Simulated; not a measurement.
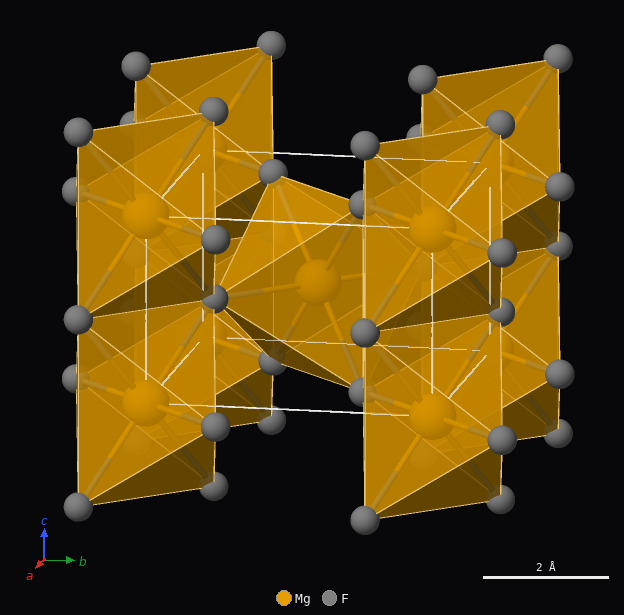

The image is a polyhedral drawing of a crystal, viewed slightly off an axis. One simulation cell is framed, with atoms on its boundary repeated. Some atoms of the next cells are drawn as well.

Input deck:
```yaml
crystal:
  lattice:
    - [4.6979584702, 0.0, 0.0]
    - [0.0, 4.6979584702, 0.0]
    - [0.0, 0.0, 3.0925922753]
  atoms:
    - { symbol: Mg, position: [0.0, 0.0, 0.0] }
    - { symbol: Mg, position: [0.5, 0.5, 0.5] }
    - { symbol: F, position: [0.3035651231, 0.3035651231, 0.0] }
    - { symbol: F, position: [0.1964348769, 0.8035651231, 0.5] }
    - { symbol: F, position: [0.6964348769, 0.6964348769, 0.0] }
    - { symbol: F, position: [0.8035651231, 0.1964348769, 0.5] }
basis:
  ecutwfc: 420
  ecutrho_ratio: 4
kpoints:
  mp_grid: { grid: [6, 6, 10] }
  band_path:
    path:
      - [[0.0, 0.0, 0.0], [0.0, 0.5, 0.0], [0.5, 0.5, 0.0], [0.0, 0.0, 0.0], [0.0, 0.0, 0.5], [0.0, 0.5, 0.5], [0.5, 0.5, 0.5], [0.0, 0.0, 0.5]]
      - [[0.0, 0.5, 0.0], [0.0, 0.5, 0.5]]
      - [[0.5, 0.5, 0.0], [0.5, 0.5, 0.5]]
    npoints: 14
hamiltonian:
  xc: pbe
scf:
  occupations: { method: gaussian, width: 0.05 }
  n_extra_bands: 19
output:
  forces: true
  stress: true
  eigenvalues: true
  populations: true
  dos: { projected: true, de: 0.02, nscf_kmesh: { grid: [9, 9, 15] } }
  bader: true
  write_density: true
  write_potential: true
  elf: true
  volumetric_format: npy
```
Run as:
```sh
dft run input.yaml --threads 4 --pin off --max-ram 7168MiB --backend cpu --events-out ev --progress --plain --runs-dir out
```

Results below were computed with DFT PBE, scalar-relativistic, plane waves, PAW; the settings were a basis cut at 420 eV, 6×6×10 k-mesh, Gaussian smearing of 0.05 eV, no spin polarisation.

Question: How large a gap does the method give, if there is one?

Answer: An insulator at this level, with a gap of 6.84 eV, direct.

Question: Give the pressure and its sign.

Answer: The computed pressure is 0.0 GPa, close to zero.

Provenance: a structure as deposited in the Crystallography Open Database. Earlier steps of the study, as a rule a relaxation of our own, may have changed the cell and positions, so they can lie some per cent off the listed ones. It went into a calculation with the program.

The PBE single point behind this (6 atoms in its input) took 12 s of wall time on 4 threads of Arm Neoverse V2, with a peak memory of 0.45 GiB. The host was shared with other jobs. The program was a development build.
